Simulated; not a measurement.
A periodic structure is given below.

```yaml
crystal:
  lattice:
    - [3.06384, 0.00000, 0.00000]
    - [0.00000, 3.06384, 0.00000]
    - [0.00000, 0.00000, 4.22460]
  atoms:
    - { symbol: Ti, position: [0.00000, 0.00000, 0.00000] }
    - { symbol: C, position: [0.00000, 0.00000, 0.50000] }
    - { symbol: Ti, position: [0.50000, 0.50000, 0.50000] }
    - { symbol: C, position: [0.50000, 0.50000, 0.00000] }
```

**Describe what this structure looks like.**

The structure is one of TiC. The symmetry is that of I4/mmm (No. 139), on a body-centred tetragonal lattice. Cell content: 2 Ti, 2 C, that is 2 formula units. The coordination shell of Ti holds six C in an octahedral arrangement at 2.11 to 2.17 Å. About every C there are six Ti in an octahedral arrangement at 2.11 to 2.17 Å. Some metal-metal contacts may not be counted. The bonds build a three-dimensional framework.

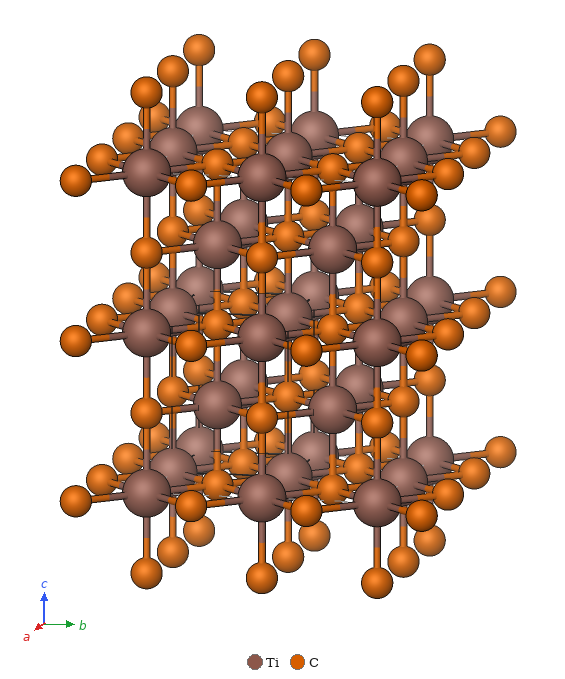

The crystal in a ball-and-stick representation, seen slightly off an axis. The drawing covers 2×2×2 cells, and the solid lines enclose one conventional unit cell. Some neighbours outside the box are added.

Origin of the cell: a structure as deposited in the Crystallography Open Database. The cell was then strained or its atoms displaced on purpose. It was run through an electronic-structure code as a DFT input.

At this level of theory the run's own cell isn't at rest (compressed, at 7 GPa), so its distances can differ from those at equilibrium, the more so the softer the solid.

The PBE single point behind this (2 atoms in its input) took 6.2 s on 2 threads of Intel Xeon Platinum 8488C (Sapphire Rapids), with a peak memory of 0.62 GiB. Command: `dft run input.yaml --threads 2 --pin off --max-ram 5120MiB --backend cpu --events-out ev --progress --plain --runs-dir out`. The host was shared, and the program was a development build.
